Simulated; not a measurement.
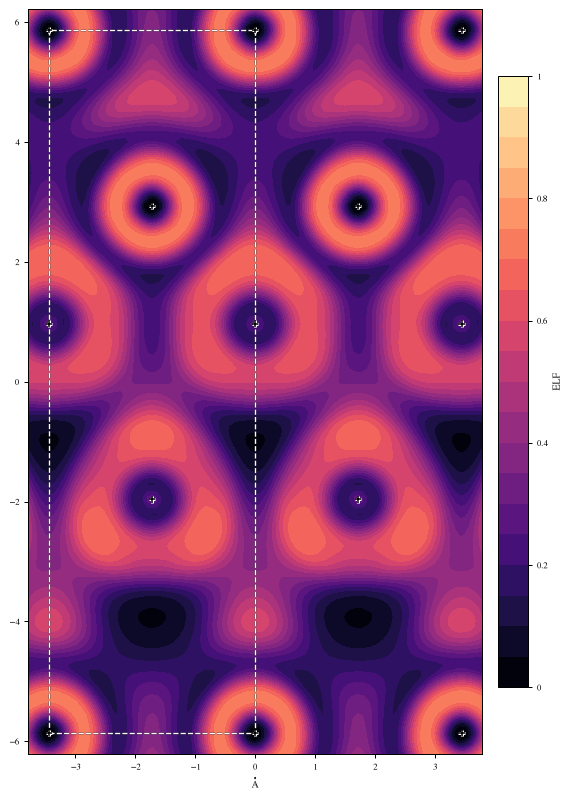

The electron localisation function on a plane through atoms (crosses mark nuclei in the plane).

All numbers below come from an electronic-structure code, DFT LDA, scalar-relativistic, plane waves, PAW.

Candidates:
A. TaAs, a = 3.44 Å, b = 3.44 Å, c = 11.74 Å, α = 90.00°, β = 90.00°, γ = 90.00°. Space group I4₁md; a structure from a database of computed crystals, not necessarily the ambient phase; computed pressure about −8 GPa in this cell.
B. WS$_{2}$, a = 3.13 Å, b = 3.13 Å, c = 12.16 Å, α = 90.00°, β = 90.00°, γ = 120.00°. Space group P6₃/mmc.
C. Te$_{2}$Mo, a = 3.52 Å, b = 3.52 Å, c = 42.00 Å, α = 90.00°, β = 90.00°, γ = 120.00°. Space group P-3m1; a generated structure, not necessarily the stable one; computed without spin polarisation.

Question: Which candidate gave the map?

Answer: Candidate A: TaAs on the (100) plane of the conventional cell, which holds Ta and As. Ta–As (2.61 Å): the ELF is about 0.40 at the midpoint.

Wall time of the runs: LDA cell relaxation (6 atoms), 8.8 s on 8 threads of Intel Xeon Platinum 8375C (Ice Lake); LDA relaxation (2 runs, 4 to 12 atoms), 10 to 72 s each on 8 threads of Intel Xeon 6975P-C (Granite Rapids). Each time covers all that its run computed. The hosts were shared, and the program was a development build.
